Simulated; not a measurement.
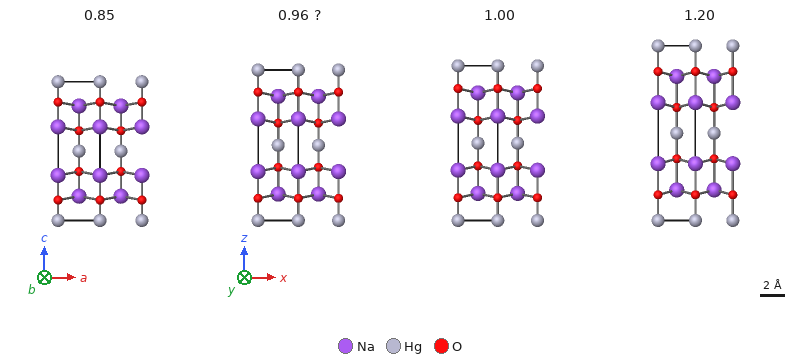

A scan of crystalline Na2HgO2 (I4/mmm): the ratio of the cell's length along z to its lengths across, counted as 1 for the reference, is changed at fixed volume (a c/a path), with the atoms kept at their fractional coordinates. x, y and z are the Cartesian axes of the input. A ball-and-stick model of the conventional cell (2 times the calculation's cell), repeated 2 × 2 × 1 with one cell outlined, seen along the b axis. Lengths and directions refer to the drawn axes.

All numbers below come from an electronic-structure code, DFT PBEsol, scalar-relativistic, plane waves, PAW. Settings: plane-wave cutoff 420 eV; k-point mesh 12 × 12 × 12; occupations gaussian; smearing width 0.05 eV; no spin polarisation. Energies (free energies at the smearing named) are counted from the cell as listed in its source, which wasn't relaxed.

```
axial ratio over its reference value  ΔE (meV/atom)
                                0.85          299.5
                                0.92           74.0
                                0.96              ?
                                1.00            0.0
                                1.10           51.5
                                1.20          179.2
```

### Fill in the missing row.

A straight line between the two neighbours gives 37.0 meV/atom. A cubic through the four nearest rows (0.85, 0.92, 1.00, 1.10) gives, with Lagrange weights, (−0.0853)(299.5) + (0.6111)(74.0) + (0.5133)(0.0) + (−0.0391)(51.5) = 17.7 meV/atom. The calculation gives 19.1 meV/atom, so the cubic is 1.4 meV/atom too low and the straight line 17.9 meV/atom too high, as the curve bends upwards here.

The whole profile:

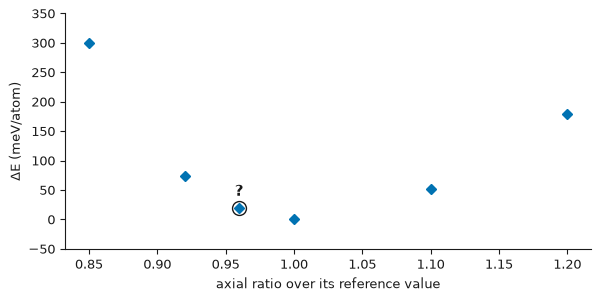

Timing: 6 of the runs behind this (PBEsol single point; inputs of 5 atoms) took 18 to 20 s of wall time each (median 18 s), on one thread (processor not recorded). The program was a development build.
